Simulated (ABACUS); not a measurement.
# A series of single points on GeI2

System: GeI2 (P-3m1, 3 atoms in the cell).
Method: Kohn-Sham DFT of a periodic cell, PBE, PseudoDojo NC SR 0.4.1 PBE standard, no spin polarisation (ABACUS 3.10.1).

The 7 runs differ only in the geometry, by an even scaling of the cell at fixed fractional positions. The structure derives from an entry of the Crystallography Open Database.

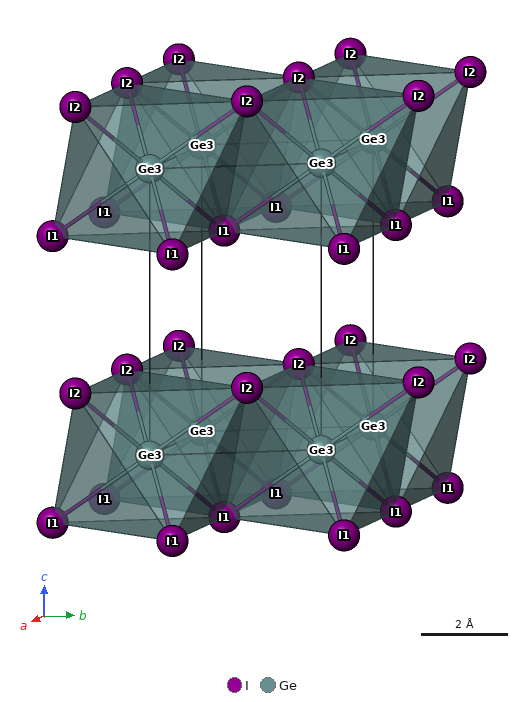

Figure 1. The structure of run 4 (polyhedral view of the cell of the calculation, seen slightly off an axis; polyhedra are completed across the faces of the cell; atoms are numbered from 1 in the order of the input).

### The input of run 4
```
INPUT_PARAMETERS
suffix              GeI2
calculation         scf
basis_type          pw
pseudo_dir          ./
symmetry            1
dft_functional      pbe
ecutwfc             79
pseudo_rcut         10
nspin               1
nbands              18
ks_solver           dav
smearing_method     fd
smearing_sigma      0.00367493
scf_thr             1e-08
scf_nmax            100
mixing_type         broyden
mixing_beta         0.7
cal_force           1
cal_stress          1
kpar                4
```

### File STRU of run 4
```
ATOMIC_SPECIES
I 126.9045 I.upf
Ge 72.6300 Ge.upf

LATTICE_CONSTANT
1.8897261246

LATTICE_VECTORS
4.1300000000 0.0000000000 0.0000000000
-2.0650000000 3.5766849176 0.0000000000
0.0000000000 0.0000000000 6.7900000000

ATOMIC_POSITIONS
Direct

I
0.0
2
0.6666666667 0.3333333333 0.7500000000 1 1 1
0.3333333333 0.6666666667 0.2500000000 1 1 1

Ge
0.0
1
0.0000000000 0.0000000000 0.0000000000 1 1 1
```

### File KPT of run 4
```
K_POINTS
0
Gamma
8 8 4 0 0 0
```

Command:
```bash
OMP_NUM_THREADS=1 mpirun -np 4 abacus > log
```

Run 2 differs from it as follows:
```diff
-4.1300000000 0.0000000000 0.0000000000
--2.0650000000 3.5766849176 0.0000000000
-0.0000000000 0.0000000000 6.7900000000
+4.0741823468 0.0000000000 0.0000000000
+-2.0370911734 3.5283454119 0.0000000000
+0.0000000000 0.0000000000 6.6982319939
```

### Results, with one run withheld

```csv
run,volume per atom (Å³),"free energy per atom, from the lowest run given (meV)",pressure (GPa),gap on the mesh (eV)
1,31.427,105.63,7.10,1.81
2,32.096,?,?,?
3,32.765,55.39,4.99,1.87
4,33.433,36.45,4.08,1.90
5,34.102,21.13,3.26,1.92
6,34.771,9.08,2.52,1.94
7,35.439,0.00,1.84,1.96
```

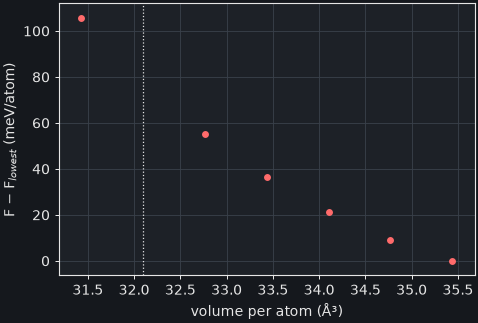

Figure 2. Free energy per atom of the runs given; the dotted line marks run 2.

Estimate the energy of run 2 from the others.

A cubic polynomial in V^(−2/3) (the Birch–Murnaghan form), fitted to the 6 runs given, misses them by at most 0.01 meV per atom. With x = V^(−2/3) − 0.09601 Å⁻², it reads F = 31.964 + 12652 x + 9.1843e+05 x² + 1.3789e+06 x³ (meV per atom). At run 2 it gives 78.31 meV per atom, and the run itself gives 78.31. The slope of the fit gives a pressure −dF/dV of 6.00 GPa there, and the run prints 5.99 GPa. The fit has no minimum inside this range. The gap on the mesh goes, without turning, from 1.81 eV in run 1 to 1.96 eV in run 7; run 2 has 1.84 eV. These are gaps of this functional on this mesh, which can miss the band edges; they aren't the measured gap.

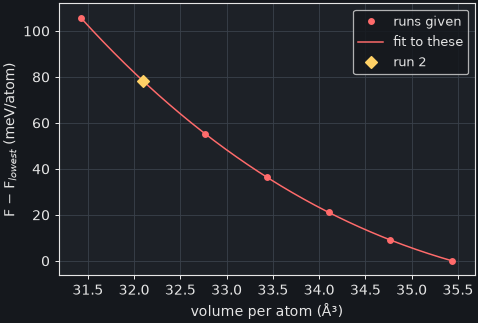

Figure 3. The fit and the withheld run.

### Some lines of the output (run 2)
```
[...]
                          Volume (Bohr^3) = 649.783
                             Volume (A^3) = 96.2878
 E_Fermi        0.4980404113         6.7761874273
 E_Fermi        0.5001583779         6.8050038423
 E_Fermi        0.5032842757         6.8475338635
 E_Fermi        0.5036996042         6.8531846976
 E_Fermi        0.5038244446         6.8548832386
 E_Fermi        0.5038647220         6.8554312398
 E_KS(sigma->0) -230.4478553352      -3135.4039244380
 E_Fermi        0.5038753178         6.8555754043
 final etot is -3135.4039244 eV
 EFERMI = 6.8555754043 eV
 TOTAL-PRESSURE: 59.919594 KBAR
 !FINAL_ETOT_IS -3135.4039244382856850 eV
```

Time and hardware: 7 timed runs behind this (PBE equation of state; inputs of 3 atoms) took 25 to 29 s of wall time each (median 29 s), on 4 MPI ranks of Intel Xeon Platinum 8259CL (Skylake/Cascade Lake). The hosts were shared with other jobs, which can slow a run.
